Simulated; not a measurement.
SiO$_{2}$: several calculations on one system

**1. Relaxation**

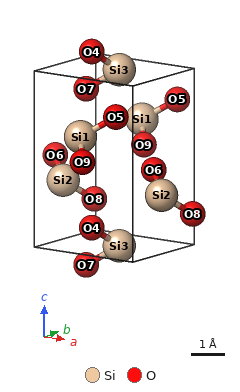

This is the input geometry for a relaxation of solid SiO2 (set up in P3_221) (coarse preliminary run). Style: ball-and-stick. Shown: the cell of the calculation, slightly off an axis.

All numbers below come from an electronic-structure code, DFT PBE+D3(BJ), scalar-relativistic, plane waves, PAW.

Input file:
```yaml
crystal:
  lattice:
    - [4.9130411043, 0.0, 0.0]
    - [-2.4565205521, 4.2548184061, 0.0]
    - [0.0, 0.0, 5.40463]
  atoms:
    - { symbol: Si, position: [0.4687, 0.0, 0.6666666667] }
    - { symbol: Si, position: [0.0, 0.4687, 0.3333333333] }
    - { symbol: Si, position: [0.5313, 0.5313, 0.0] }
    - { symbol: O, position: [0.4169, 0.2659, 0.1196] }
    - { symbol: O, position: [0.7341, 0.151, 0.7862666667] }
    - { symbol: O, position: [0.849, 0.5831, 0.4529333333] }
    - { symbol: O, position: [0.2659, 0.4169, 0.8804] }
    - { symbol: O, position: [0.151, 0.7341, 0.2137333333] }
    - { symbol: O, position: [0.5831, 0.849, 0.5470666667] }
basis:
  ecutwfc: 420
kpoints:
  mp_grid: { grid: [6, 6, 4] }
hamiltonian:
  xc: pbe
  dispersion: d3bj
scf:
  occupations: { method: gaussian, width: 0.1 }
output:
  forces: true
  stress: true
  eigenvalues: true
relax:
  adjacent_minimum: "off"
  f_tol: 0.05
  max_steps: 80
  cell: { stress_tol: 0.5 }
```

Command:
```bash
dft run input.yaml --threads 2 --pin off --max-ram 5120MiB --backend cpu --events-out ev --progress --plain --runs-dir out
```

Where does the relaxation end?

The largest moves relative to the cell, 1.34 Å, are those of O4, O5, O6, O7, O8 and O9. O5 goes roughly along [−1 −2 1]. By element the largest moves are O 1.34 Å, Si 0.01 Å. Cell: a = b 4.913 → 4.914 Å (0.0 %), c 5.405 → 5.419 Å (+0.3 %). Volume +0.3 %. Among the contacts that change: Si1–O6 2.926 → 1.623 Å, O4–O7 1.823 → 2.654 Å, Si1–O5 1.304 → 1.628 Å. New near contacts form, among them: Si1–O6 (2.93 → 1.62 Å), Si1–O7 (2.93 → 1.62 Å), Si2–O4 (2.93 → 1.62 Å), Si2–O9 (2.93 → 1.62 Å). Bond angles that change, for instance: O6–Si2–O8 88.7° → 109.2°. The space group stays P3_221 (No. 154). The energy falls by 4868 meV per atom in 13 accepted moves (14 points after the start). The largest force component goes from 33 to 0.0027 eV/Å. Pressure: 109.83 GPa at the start and 0.10 GPa at the end. At 1 point the geometry stayed and the basis and grid were re-selected for the new cell (energy shift of 0.2 meV per atom at most each time). Cost: 43 s on 2 threads of Intel(R) Xeon(R) Platinum 8488C (Sapphire Rapids) (shared host), peak memory 0.47 GiB.

Step by step:

| step | E − E(0), meV/atom | largest force component, eV/Å | pressure, GPa | volume, Å³/atom | note |
| --- | --- | --- | --- | --- | --- |
| 0 | 0.00 | 33.4918 | 109.83 | 12.553 |  |
| 1 | -1899.00 | 9.8106 | 35.40 | 13.582 |  |
| 2 | -2644.73 | 3.6804 | -0.41 | 13.703 |  |
| 3 | -3019.49 | 2.2317 | -21.08 | 13.332 |  |
| 4 | -3365.35 | 3.7416 | -33.56 | 12.028 |  |
| 5 | -3792.70 | 4.4272 | -34.87 | 10.560 |  |
| 6 | -3955.23 | 4.0276 | -4.37 | 9.152 |  |
| 7 | -4480.17 | 2.1871 | 0.07 | 9.194 |  |
| 8 | -4718.65 | 0.8976 | 6.90 | 9.855 |  |
| 9 | -4828.70 | 0.5243 | 1.72 | 11.140 |  |
| 10 | -4854.25 | 0.6933 | 2.24 | 11.927 |  |
| 11 | -4866.58 | 0.1181 | -1.01 | 12.670 |  |
| 12 | -4867.76 | 0.0338 | 0.56 | 12.549 |  |
| 13 | -4867.75 | 0.0028 | 0.02 | 12.590 |  |
| 14 | -4867.91 | 0.0027 | 0.10 | 12.590 | same geometry, new basis |

The end point in the same view:

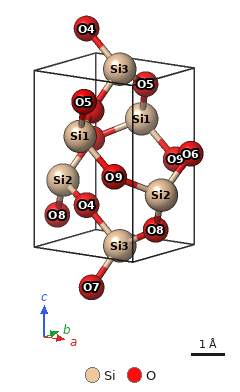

**2. Scan**

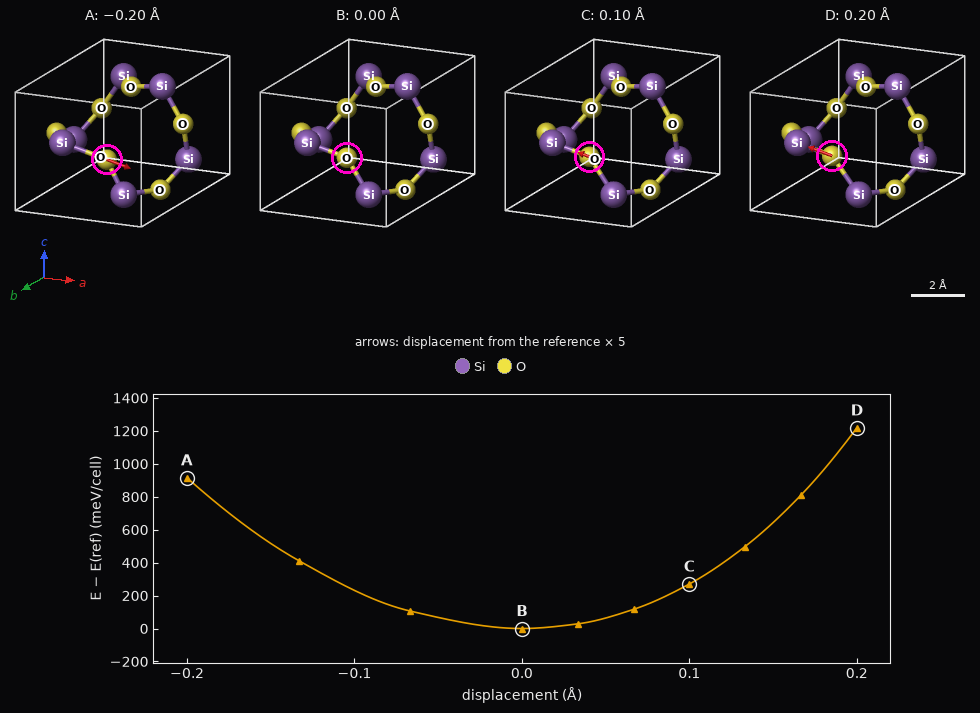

Crystalline SiO2 (P3_221): an O atom (one in each cell of 9 atoms) is moved towards the nearest copy of atom 2 (Si) at 1.624 Å, all else fixed. The lettered frames are marked on the plot. The picture is a ball-and-stick view of the cell of the calculation, seen from a free direction. The ringed atoms are those of the scanned coordinate. Red arrows: displacements from the reference.

Computed with DFT PBE+D3(BJ), scalar-relativistic, plane waves, PAW. Set-up: plane-wave cutoff 420 eV; k-point mesh 6 × 6 × 4; occupations gaussian; smearing width 0.05 eV; no spin polarisation. Energies (free energies at the smearing named) are counted from the relaxed crystal.

What does the scan show?

Of the computed points the lowest is at the displacement 0.00 Å, 0 meV/cell. At the ends of the scan the energy is 915 meV/cell (−0.20 Å) and 1218 meV/cell (0.20 Å). A fit over the points gives a curvature at zero of about 50 eV/Å². The well is lopsided: at ±0.2000 Å the energy is 1.3 times higher on the positive side. At the highest point the shortest interatomic distance is 1.42 Å, against 1.62 Å in the reference. The distortion takes the space group from P3_221 to P1.

**3. Scan**

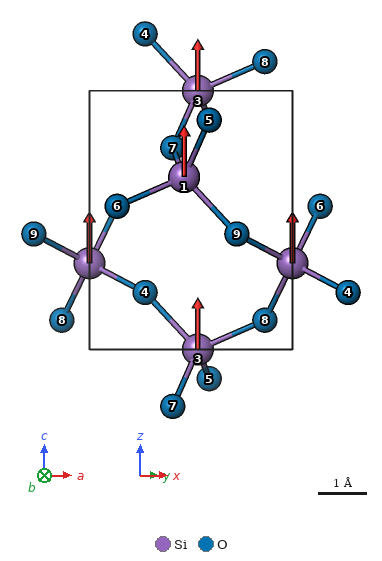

A scan of a crystal of SiO2 (P3_221): the whole Si sublattice is shifted rigidly, along Cartesian [0 0 1], all else fixed. The picture shows the reference cell. The red arrows give the direction of positive displacement. A ball-and-stick model of the cell of the calculation, seen along the b axis.

The calculation used DFT PBE+D3(BJ), scalar-relativistic, plane waves, PAW. (plane-wave cutoff 420 eV; k-point mesh 6 × 6 × 4; occupations gaussian; smearing width 0.05 eV; no spin polarisation). Energies (free energies at the smearing named) are counted from the relaxed crystal.

The input:
```yaml
crystal:
  lattice:
    - [4.9152816797, 0.0, 0.0]
    - [-2.4576408399, 4.2567588014, 0.0]
    - [0.0, 0.0, 5.4220874377]
  atoms:
    - { symbol: Si, position: [0.4661190445, 0.0, 0.6666666667] }
    - { symbol: Si, position: [0.0, 0.4661190445, 0.3333333333] }
    - { symbol: Si, position: [0.5338809555, 0.5338809555, 0.0] }
    - { symbol: O, position: [0.2739841229, 0.4101484779, 0.2202283379] }
    - { symbol: O, position: [0.5898515221, 0.863835645, 0.8868950046] }
    - { symbol: O, position: [0.136164355, 0.7260158771, 0.5535616712] }
    - { symbol: O, position: [0.4101484779, 0.2739841229, 0.7797716621] }
    - { symbol: O, position: [0.863835645, 0.5898515221, 0.1131049954] }
    - { symbol: O, position: [0.7260158771, 0.136164355, 0.4464383288] }
basis:
  ecutwfc: 420
kpoints:
  mp_grid: { grid: [6, 6, 4] }
hamiltonian:
  xc: pbe
  dispersion: d3bj
scf:
  occupations: { method: gaussian, width: 0.05 }
output:
  forces: true
  stress: true
  eigenvalues: true
  write_density: true
  write_potential: true
  elf: true
  volumetric_format: npy
```

Command:
```bash
dft run input.yaml --threads 2 --pin off --max-ram 5120MiB --backend cpu --events-out ev --progress --plain --runs-dir out
```

Give the energy at each point (the displacement: −0.3000, −0.2250, −0.1500, −0.0750, 0.0000, 0.0375, 0.0750, 0.1125, 0.1500, 0.1875, 0.2250, 0.2625, 0.3000 Å).

```csv
displacement (Å),ΔE (eV/cell)
−0.3000,4.54
−0.2250,2.53
−0.1500,1.12
−0.0750,0.28
0.0000,0.00
0.0375,0.07
0.0750,0.28
0.1125,0.63
0.1500,1.12
0.1875,1.75
0.2250,2.53
0.2625,3.46
0.3000,4.54
```

Points that are alike by symmetry were computed once.

The lowest computed point lies at the displacement 0.00 Å (0.00 eV/cell). At the ends of the scan the energy is 4.54 eV/cell (−0.30 Å) and 4.54 eV/cell (0.30 Å). A fit over the points gives a curvature at zero of about 99 eV/Å² per cell. The well is symmetric. At the highest point the shortest interatomic distance is 1.42 Å, against 1.62 Å in the reference. The distortion takes the space group from P3_221 to P3_2.

The computed profile (hollow markers are points alike by symmetry):

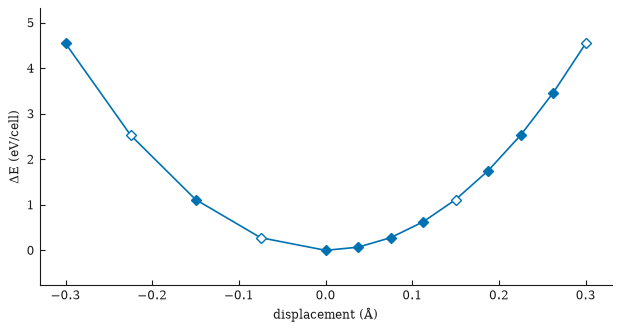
